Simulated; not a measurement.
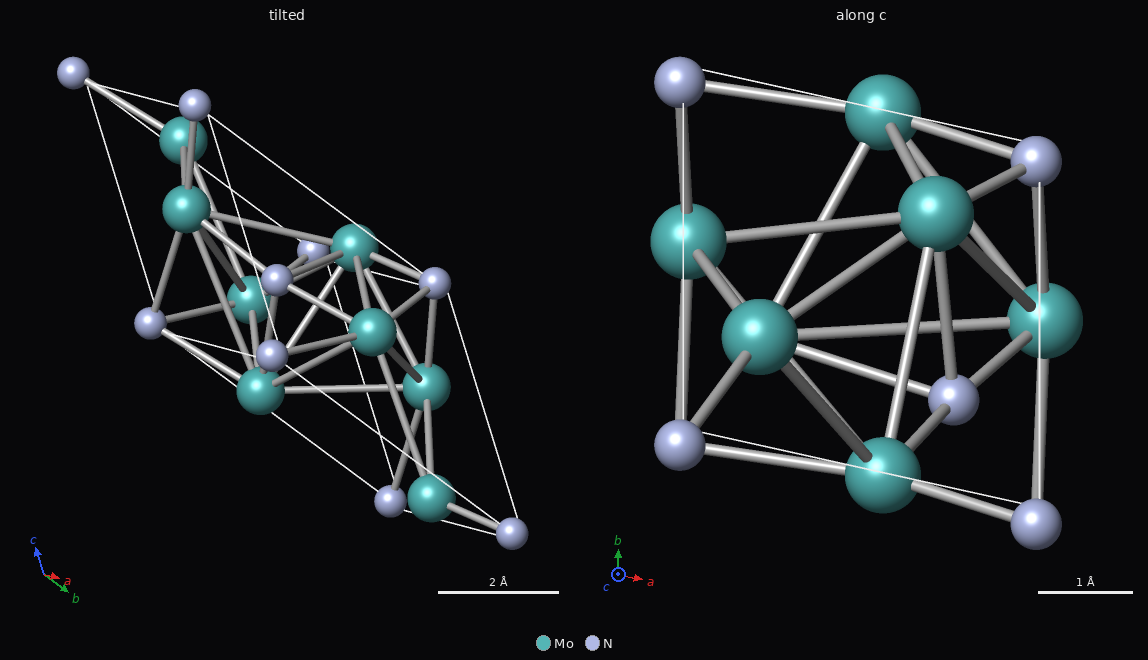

Structure drawing (ball-and-stick), viewed slightly off an axis and along the c axis. The lines enclose the simulation cell; boundary atoms appear with their images.

The calculation's input:
```yaml
crystal:
  lattice:
    - [-2.1200487906, 2.152872941, 4.0316346648]
    - [2.1352406695, -2.1372304602, 4.0313959661]
    - [2.1199563079, 2.1371379775, -4.0233483271]
  atoms:
    - { symbol: Mo, position: [0.2149848795, 0.298549665, 0.0054562667] }
    - { symbol: Mo, position: [0.0151591932, 0.5181035047, 0.499219523] }
    - { symbol: Mo, position: [0.5606521324, 0.9925584991, 0.5587962464] }
    - { symbol: Mo, position: [0.7091174258, 0.7454347117, -0.0415975623] }
    - { symbol: "N", position: [-0.0091455628, -0.0486510823, -0.000739147] }
    - { symbol: "N", position: [0.7592319319, 0.2440047019, 0.4788646732] }
basis:
  ecutwfc: 420
kpoints:
  mp_grid: { grid: [12, 12, 12] }
hamiltonian:
  xc: pbe
scf:
  occupations: { method: gaussian, width: 0.15 }
output:
  forces: true
  stress: true
  eigenvalues: true
```
Run as:
```sh
dft run input.yaml --threads 2 --pin off --max-ram 5120MiB --backend cpu --events-out ev --progress --plain --runs-dir out
```

Theory: DFT PBE, scalar-relativistic, plane waves, PAW. Numerical settings: E_cut = 420 eV, Brillouin-zone sampling on a 12×12×12 mesh, Gaussian smearing of 0.15 eV, no spin polarisation.

**What is the band gap, if any?**

No gap: in this calculation bands cross the Fermi level.

**What pressure does the calculation give for this cell?**

The computed pressure is 10.5 GPa (compressed: it would expand). The stress isn't hydrostatic: its largest component is 21.0 GPa in size.

The starting point was a structure as deposited in the Crystallography Open Database. The cell was then strained or its atoms displaced on purpose. It went into a calculation with the program.

At this level of theory the run's own cell isn't at rest (compressed, at 10 GPa and forces up to 5.9 eV/Å), so its distances can differ from those at equilibrium, the more so the softer the solid.

Timing: the PBE single point behind this (6 atoms in its input) took 2.1 min (wall time) on 2 threads of Arm Neoverse V1, with a peak memory of 1.8 GiB. The host was shared with other jobs. The program was a development build.
